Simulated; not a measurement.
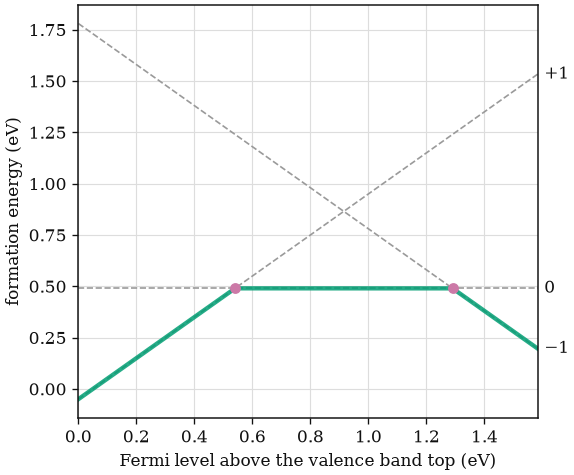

Formation energy of each charge state against the Fermi level for substitution (removed Ga, added Ti) in GaP. The thick line follows the lowest charge state; the axis spans the host's computed gap.

The stable charge changes at 0.54 eV (+1/0) and 1.29 eV (0/−1) above the valence band top. The lowest state is +1 at the valence band top, 0 at mid-gap and −1 at the conduction band bottom, 1.58 eV higher. With the Fermi level at mid-gap the formation energy is 0.5 eV against the elements' standard states.

Calculation: charge states of a point defect in a periodic supercell, each relaxed, energies over the elements' standard states with the Fermi level at the host's valence band top, point-charge and potential alignment terms added, no band filling term, levels over that top; plane waves with PAW datasets; energies extrapolated to zero smearing. Level: PBE, allowed.

host atoms in supercell 54; wave cutoff 420 eV; k mesh 2×2×2; occupations Gaussian; smearing width 0.01 eV; k shift (0, 0, 0) (mesh steps); start displacement 0.06 Å; defect kind substitution; removed element Ga; added element Ti; defect place (0, 0, 0) (fraction of the host cell vector); host gap 1.583 eV; static dielectric xx yy zz (12.85, 12.85, 12.85).

Cell as given: a = 3.893 Å, b = 3.893 Å, c = 3.893 Å, α = 60.00°, β = 60.00°, γ = 60.00°; 2 atoms.

Note: a crossing between the sampled k points may be missed; charged cell in a neutralising background; coarse k mesh; narrow smearing for a metal; potential alignment in doubt; random start near the defect, other minima possible; small supercell; starting moments lost.

Wall times with 54 atoms in the input: PBE single point, 3.2 s; PBE relaxation (3 runs), 2 to 3.3 min each. They ran on 8 threads of AMD EPYC 9R45 (Zen 5). Launch command: `dft run input.yaml --threads 8 --pin off --max-ram 20480MiB --backend cpu --events-out ev --progress --plain --runs-dir out`. The times give a sense of scale, and aren't a controlled comparison. The machines were shared with other jobs. The program was a development build.
